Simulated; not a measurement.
Geometry relaxation, with input and output: GaN (part 1 of 2)

- system: GaN (slab, 8 atoms in the cell)
- method: DFT PBEsol, scalar-relativistic, plane waves, PAW, no spin polarisation

The structure derives from a Materials Project entry. The input holds or restrains some coordinates. It belongs to a series of runs on one base structure; here: clean slab, lower half held.

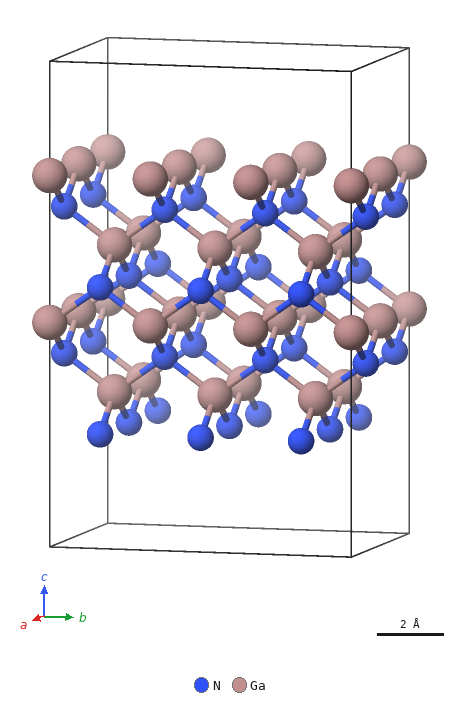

*The starting structure (ball-and-stick view of the 2 × 3 repeat of the cell, with the vacuum cut short, seen slightly off an axis). An atom can appear more than once, as a periodic image.*

Near neighbours in the periodic cell (some may lie outside the picture): N has 2 Ga at 1.95 Å; Ga has 4 N at 1.95 Å; N has 4 Ga at 1.95 Å; Ga has 2 N at 1.95 Å.

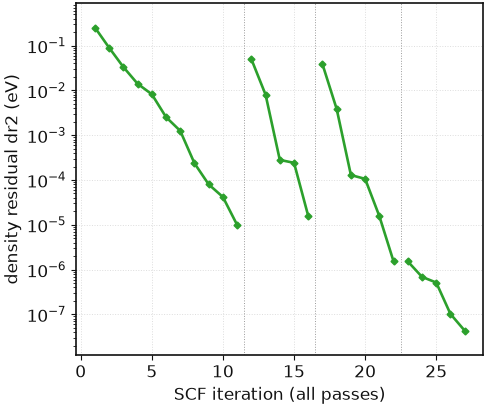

*Convergence of the self-consistent field: density residual dr2 against the SCF iteration. The dotted lines part the SCF passes of the relaxation: geometry steps, rejected trials and re-solves on a re-selected basis.*

The passes take 11, 5, 6 and 5 iterations.

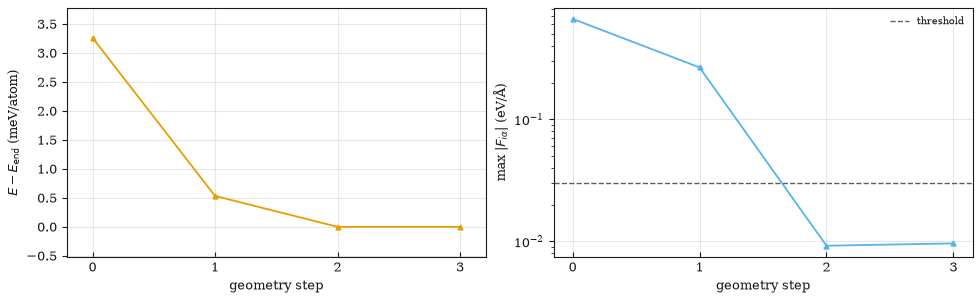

*Progress of the restrained relaxation, step by step (the first geometry is step 0 here and step 1 in the log).*

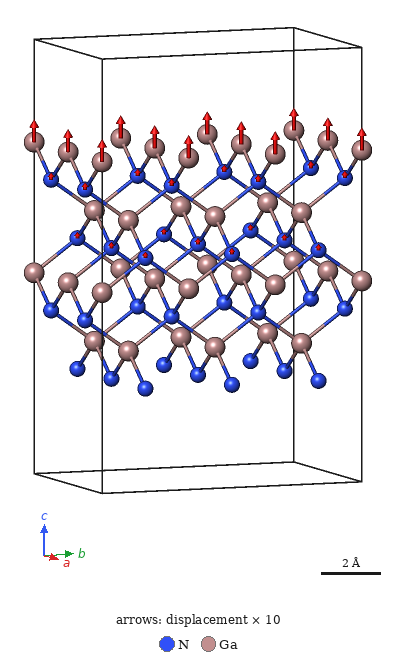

*The starting structure with the displacements as red arrows, magnified 10 times (ball-and-stick view of the 2 × 3 repeat of the cell, with the vacuum cut short, seen slightly off an axis).*

The largest move is that of Ga8, 0.080 Å. Largest moves by element: Ga 0.080 Å, N 0.026 Å. The cell doesn't change. Among the contacts that change: N7–Ga8 1.948 → 1.980 Å, Ga4–N5 1.948 → 1.961 Å, N5–Ga6 1.948 → 1.937 Å. Among the angles that change: Ga8–N7–Ga8 109.5° → 106.9°, N7–Ga8–N7 109.5° → 106.9°. The energy falls by 3.3 meV per atom in 3 geometry steps. The largest force component left free by the constraints goes from 0.66 to 0.0097 eV/Å. (Atoms are counted from 1 in the order of the input.)

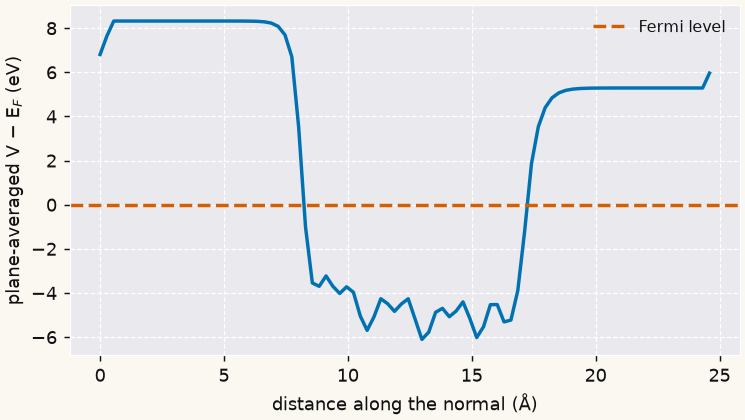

*Plane average of the electrostatic potential energy of an electron across the cell, from the Fermi level.*

The vacuum level lies 5.29 eV above the Fermi level on the upper side and 8.32 eV on the lower.

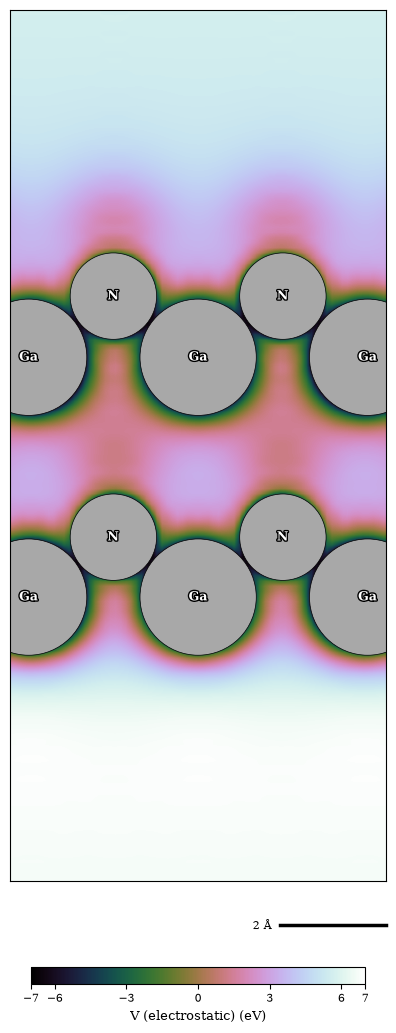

*Electrostatic potential (local pseudopotential plus Hartree) felt by an electron on the (100) plane of the calculation cell, a cut from vacuum to vacuum. Grey discs, where drawn, cover atomic cores.*

Atoms in the plane: Ga and N. The plotted fields are those of the smooth pseudo-waves, so they aren't physical inside the PAW spheres.

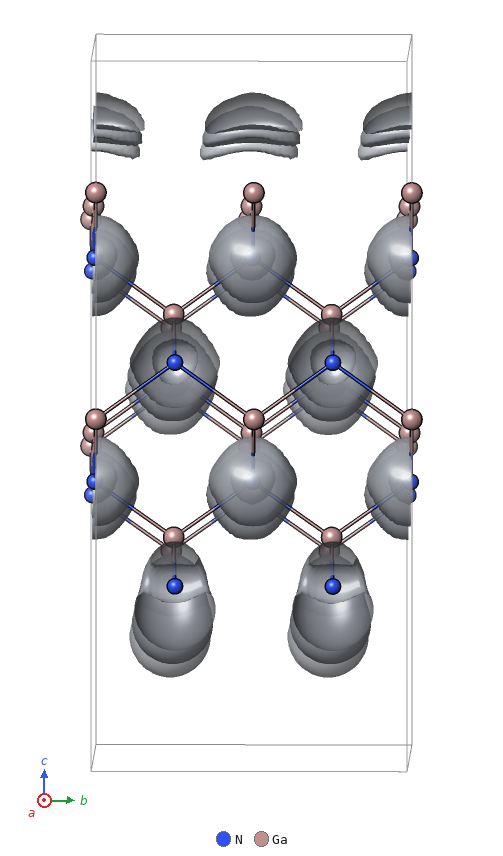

*Isosurface of the electron localisation function at 0.7 (grey), seen at an oblique angle. Only the valence region is drawn (cores and ρ < 0.01 e/Å³ removed). Sticks mark near contacts.*

Profiles from the grid: Ga–N (1.94 Å): the ELF is about 0.50 at the midpoint. Ga–N (1.98 Å): the ELF is about 0.45 at the midpoint.

The input and output of the run follow.

Input file:
```yaml
crystal:
  lattice:
    - [3.1807290382, 0.0, 0.0]
    - [0.0, 3.1807290382, 0.0]
    - [0.0, 0.0, 24.8719027521]
  atoms:
    - { symbol: "N", position: [0.0, 0.5, 0.341751095] }
    - { symbol: Ga, position: [0.5, 0.5, 0.3869650678] }
    - { symbol: "N", position: [0.5, 0.0, 0.4321790407] }
    - { symbol: Ga, position: [0.0, 0.0, 0.4773930136] }
    - { symbol: "N", position: [0.0, 0.5, 0.5226069864] }
    - { symbol: Ga, position: [0.5, 0.5, 0.5678209593] }
    - { symbol: "N", position: [0.5, 0.0, 0.6130349322] }
    - { symbol: Ga, position: [0.0, 0.0, 0.658248905] }
basis:
  ecutwfc: 420
kpoints:
  mp_grid: { grid: [8, 8, 1] }
hamiltonian:
  xc: pbesol
scf:
  occupations: { method: gaussian, width: 0.05 }
output:
  forces: true
  eigenvalues: true
  write_density: true
  write_potential: true
  elf: true
  volumetric_format: npy
relax:
  adjacent_minimum: "off"
  f_tol: 0.03
  max_steps: 70
  constraints: [{ sites: [0, 1, 2, 3] }]
efield:
  axis: 3
  dipole_correction: true
  ramp_width: 0.04
```

Launched with:
```bash
dft run input.yaml --threads 2 --pin off --max-ram 5120MiB --backend cpu --events-out ev --progress --plain --runs-dir out
```

The program's output:
```
Engine: dft, x86_64-unknown-linux-gnu
Pseudopotentials: kind: paw
Pseudopotential: N, paw, valence charge 5, recommended cutoff 420 eV (normal), N.paw
Pseudopotential: Ga, paw, valence charge 13, recommended cutoff 420 eV (normal), Ga.paw
Functional definition: PBEsol
  exchange = pbesol_x
  correlation = pbesol_c
Crystal: 8 atoms, lattice volume = 251.630 Å³
Basis set: ecut = 420 eV, 4963 PW (Γ), exchange–correlation on 48×48×360 points (8 copies of the dense FFT grid, shifted against one another)
Bands: 44, of which v1, the nominal top of the filled ones, is band 36 counted from 1 (35 counted from 0)
Symmetry: 4 space group operations
Space group: Pmm2 (ITA 25), of the structure as read, at distance tolerance 6.3e-5 Å
k-points: 25 of 64
Non-local potential: N, projectors of the file, l = 0: 2, l = 1: 2, l = 2: 1
Non-local potential: Ga, projectors of the file, l = 0: 2, l = 1: 2, l = 2: 3, l = 3: 1
PAW form: soft (Blöchl's): semilocal exchange-correlation on the pseudo side does not see the compensation charge
PAW frozen core: N, regenerated for the run's functional, and the local potential with it (the file was generated under x = pbe(κ = 0.804, μ = 0.2195149727645171), c = pbe(β = 0.06672455060314922))
PAW frozen core: Ga, regenerated for the run's functional, and the local potential with it (the file was generated under x = pbe(κ = 0.804, μ = 0.2195149727645171), c = pbe(β = 0.06672455060314922))
PAW one-centre angular grid: N, 110 points (default); XC on 64 Gauss nodes
PAW one-centre angular grid: Ga, 590 points (default); XC on 64 Gauss nodes
Initial density: superposition of atomic densities (neutral atoms: chi_scale 0, normalization atom), corrected by the library's trained network
Initial wavefunctions: pseudopotential atomic-orbital guess
Functional: x = pbesol(κ = 0.804, μ = 0.12345679012345678), c = pbesol(β = 0.046)
SCF iter   1: F=—  HF=-16485.501814 eV  |F-HF|=—  |Δ(HF+E_count)|=         —  Δρ=9.31e-3  dr2=2.54e-1  ethr=1.77e-3  p=0.201 e·Å  D=1.45e-1 V/Å  ΔV_dip=-3.60 eV  dr2_dipole=5.07e-2  V_vac-E_F(+/−)=4.79/8.40 eV  ⟨swp⟩=7.6  Hψ=5067  notcnv=0  defer=23
efield: sawtooth ramp at fractional position 0.9800 (placed from the atoms, in the widest stretch of the axis that holds none; the zero of the levels goes with the place), width 0.0400; the density the first Hamiltonian is built on has a dipole p = 0.201 e·Å; the dipole correction subtracts the counter field D = 1.45e-1 V/Å, which shifts the + side's vacuum level by -3.60 eV against the − side's; the planar-averaged density in the ramp window peaks in size at 1.2e-5 e/Å³
preconditioner: auto → LDOS  [metal: Δε(μ)=0.027 eV  Ē_g=15.138 eV  σ=0.050 eV  W_gap=0.30  n_scr=44 (ndim 8)  ℏωp=19.9 eV  f_vac=0.568  D(μ)=6.03/eV (n_scr^D=36)  β→1.0]
SCF iter   2: F=—  HF=-16485.462170 eV  |F-HF|=—  |Δ(HF+E_count)|=   3.96e-2  Δρ=5.94e-3  dr2=8.97e-2  ethr=3.53e-4  p=0.179 e·Å  D=1.29e-1 V/Å  ΔV_dip=-3.20 eV  dr2_dipole=1.24e-2  V_vac-E_F(+/−)=5.15/8.34 eV  ⟨swp⟩=3.2  Hψ=2344  notcnv=0  defer=73
SCF iter   3: F=—  HF=-16485.459188 eV  |F-HF|=—  |Δ(HF+E_count)|=   2.98e-3  Δρ=3.23e-3  dr2=3.33e-2  ethr=1.25e-4  p=0.176 e·Å  D=1.26e-1 V/Å  ΔV_dip=-3.14 eV  dr2_dipole=4.30e-3  V_vac-E_F(+/−)=5.18/8.32 eV  ⟨swp⟩=2.0  Hψ=1931  notcnv=0  defer=73
SCF iter   4: F=—  HF=-16485.457047 eV  |F-HF|=—  |Δ(HF+E_count)|=   2.14e-3  Δρ=2.07e-3  dr2=1.41e-2  ethr=4.63e-5  p=0.174 e·Å  D=1.25e-1 V/Å  ΔV_dip=-3.11 eV  dr2_dipole=1.26e-3  V_vac-E_F(+/−)=5.23/8.34 eV  ⟨swp⟩=2.8  Hψ=1777  notcnv=0  defer=73
SCF iter   5: F=—  HF=-16485.456051 eV  |F-HF|=—  |Δ(HF+E_count)|=   9.96e-4  Δρ=1.25e-3  dr2=8.22e-3  ethr=1.95e-5  p=0.171 e·Å  D=1.23e-1 V/Å  ΔV_dip=-3.05 eV  dr2_dipole=1.51e-3  V_vac-E_F(+/−)=5.29/8.34 eV  ⟨swp⟩=2.0  Hψ=1131  notcnv=0  defer=73
SCF iter   6: F=—  HF=-16485.455851 eV  |F-HF|=—  |Δ(HF+E_count)|=   2.00e-4  Δρ=6.62e-4  dr2=2.54e-3  ethr=1.14e-5  p=0.170 e·Å  D=1.22e-1 V/Å  ΔV_dip=-3.03 eV  dr2_dipole=3.58e-4  V_vac-E_F(+/−)=5.31/8.34 eV  ⟨swp⟩=2.1  Hψ=1233  notcnv=0  defer=73
SCF iter   7: F=—  HF=-16485.455773 eV  |F-HF|=—  |Δ(HF+E_count)|=   7.79e-5  Δρ=3.77e-4  dr2=1.25e-3  ethr=3.52e-6  p=0.170 e·Å  D=1.22e-1 V/Å  ΔV_dip=-3.04 eV  dr2_dipole=2.63e-4  V_vac-E_F(+/−)=5.31/8.34 eV  ⟨swp⟩=2.4  Hψ=1619  notcnv=0  defer=73
SCF iter   8: F=—  HF=-16485.455747 eV  |F-HF|=—  |Δ(HF+E_count)|=   2.64e-5  Δρ=1.63e-4  dr2=2.36e-4  ethr=1.74e-6  p=0.170 e·Å  D=1.22e-1 V/Å  ΔV_dip=-3.04 eV  dr2_dipole=7.27e-6  V_vac-E_F(+/−)=5.30/8.34 eV  ⟨swp⟩=1.2  Hψ=1072  notcnv=0  defer=73
SCF iter   9: F=—  HF=-16485.455754 eV  |F-HF|=—  |Δ(HF+E_count)|=   6.99e-6  Δρ=9.82e-5  dr2=7.97e-5  ethr=3.28e-7  p=0.170 e·Å  D=1.22e-1 V/Å  ΔV_dip=-3.04 eV  dr2_dipole=7.67e-6  V_vac-E_F(+/−)=5.29/8.33 eV  ⟨swp⟩=2.1  Hψ=1628  notcnv=0  defer=73
SCF iter  10: F=—  HF=-16485.455748 eV  |F-HF|=—  |Δ(HF+E_count)|=   5.58e-6  Δρ=5.88e-5  dr2=4.17e-5  ethr=1.11e-7  p=0.170 e·Å  D=1.22e-1 V/Å  ΔV_dip=-3.04 eV  dr2_dipole=1.35e-5  V_vac-E_F(+/−)=5.29/8.33 eV  ⟨swp⟩=2.1  Hψ=1683  notcnv=0  defer=73
SCF iter  11: F=-16485.455740 eV  HF=-16485.455748 eV  |F-HF|=7.81e-6  |Δ(HF+E_count)|=   7.49e-7  Δρ=3.11e-5  dr2=9.91e-6  ethr=3.12e-8  p=0.170 e·Å  D=1.22e-1 V/Å  ΔV_dip=-3.04 eV  dr2_dipole=3.30e-6  V_vac-E_F(+/−)=5.29/8.32 eV  ⟨swp⟩=22.9  Hψ=12782  notcnv=0
SCF 1 converged in 11 iterations: F = -16485.455740 eV  dr2 = 9.91e-6
  greatest PAW one-centre occupation: 0.995 electrons in one spin orbital (limit 2), on the Ga atom at site 5 (counted from 0), in its partial waves of l = 2
relax step   1: F+E_penalty+E_count = -16485.45573989 eV  Δ(F+E_penalty+E_count) = +0.000e0 eV  max|allowed force component| = 6.650e-1 eV/Å  Δτ_max = 0.0000 Å  (11 SCF iters, dr2 threshold 2.25e-5 eV, accepted)
Initial density: handed on by an earlier stage of this run
Initial wavefunctions: those handed on with the density
iter 1 solved again at ethr=6.73e-5 eV; its pass at ethr=3.10e-3 eV (dr2=4.85e-2 eV) is discarded
SCF iter   1: F=—  HF=-16485.479652 eV  |F-HF|=—  |Δ(HF+E_count)|=         —  Δρ=2.00e-3  dr2=5.00e-2  ethr=6.73e-5  p=0.170 e·Å  D=1.22e-1 V/Å  ΔV_dip=-3.04 eV  dr2_dipole=2.21e-2  V_vac-E_F(+/−)=5.29/8.33 eV  ⟨swp⟩=1.1  Hψ=3045  notcnv=0  defer=68
efield: sawtooth ramp at fractional position 0.9800 (handed on by an earlier solve), width 0.0400; the density the first Hamiltonian is built on has a dipole p = 0.170 e·Å; the dipole correction subtracts the counter field D = 1.22e-1 V/Å, which shifts the + side's vacuum level by -3.04 eV against the − side's; the planar-averaged density in the ramp window peaks in size at 7.0e-6 e/Å³
preconditioner: auto → LDOS  [metal: Δε(μ)=0.024 eV  Ē_g=15.087 eV  σ=0.050 eV  W_gap=0.26  n_scr=44 (ndim 8)  ℏωp=19.9 eV  f_vac=0.565  D(μ)=7.56/eV (n_scr^D=54)  β→1.0]
SCF iter   2: F=—  HF=-16485.477837 eV  |F-HF|=—  |Δ(HF+E_count)|=   1.82e-3  Δρ=8.02e-4  dr2=8.03e-3  ethr=6.73e-5  p=0.170 e·Å  D=1.22e-1 V/Å  ΔV_dip=-3.03 eV  dr2_dipole=3.31e-3  V_vac-E_F(+/−)=5.29/8.32 eV  ⟨swp⟩=2.0  Hψ=1437  notcnv=0  defer=68
SCF iter   3: F=—  HF=-16485.477619 eV  |F-HF|=—  |Δ(HF+E_count)|=   2.18e-4  Δρ=2.17e-4  dr2=2.81e-4  ethr=1.12e-5  p=0.170 e·Å  D=1.22e-1 V/Å  ΔV_dip=-3.03 eV  dr2_dipole=7.96e-5  V_vac-E_F(+/−)=5.29/8.32 eV  ⟨swp⟩=2.0  Hψ=1347  notcnv=0  defer=68
SCF iter   4: F=—  HF=-16485.477600 eV  |F-HF|=—  |Δ(HF+E_count)|=   1.92e-5  Δρ=1.31e-4  dr2=2.42e-4  ethr=3.91e-7  p=0.170 e·Å  D=1.22e-1 V/Å  ΔV_dip=-3.04 eV  dr2_dipole=9.87e-5  V_vac-E_F(+/−)=5.29/8.32 eV  ⟨swp⟩=2.6  Hψ=1958  notcnv=0  defer=68
SCF iter   5: F=-16485.477577 eV  HF=-16485.477595 eV  |F-HF|=1.84e-5  |Δ(HF+E_count)|=   4.51e-6  Δρ=7.48e-5  dr2=1.57e-5  ethr=3.84e-8  p=0.170 e·Å  D=1.22e-1 V/Å  ΔV_dip=-3.04 eV  dr2_dipole=2.40e-7  V_vac-E_F(+/−)=5.29/8.32 eV  ⟨swp⟩=21.7  Hψ=13273  notcnv=0
SCF 2 converged in 5 iterations: F = -16485.477577 eV  dr2 = 1.57e-5
relax step   2: F+E_penalty+E_count = -16485.47757676 eV  Δ(F+E_penalty+E_count) = -2.184e-2 eV  max|allowed force component| = 2.663e-1 eV/Å  Δτ_max = 0.0490 Å  (5 SCF iters, dr2 threshold 2.76e-5 eV, accepted)
```

Cost: a run of the PBEsol relaxation behind this (8 atoms in its input) took 28 s of wall time on 2 threads of Intel Xeon 6975P-C (Granite Rapids), with a peak memory of 0.65 GiB. The host was shared with other jobs. The program was a development build.
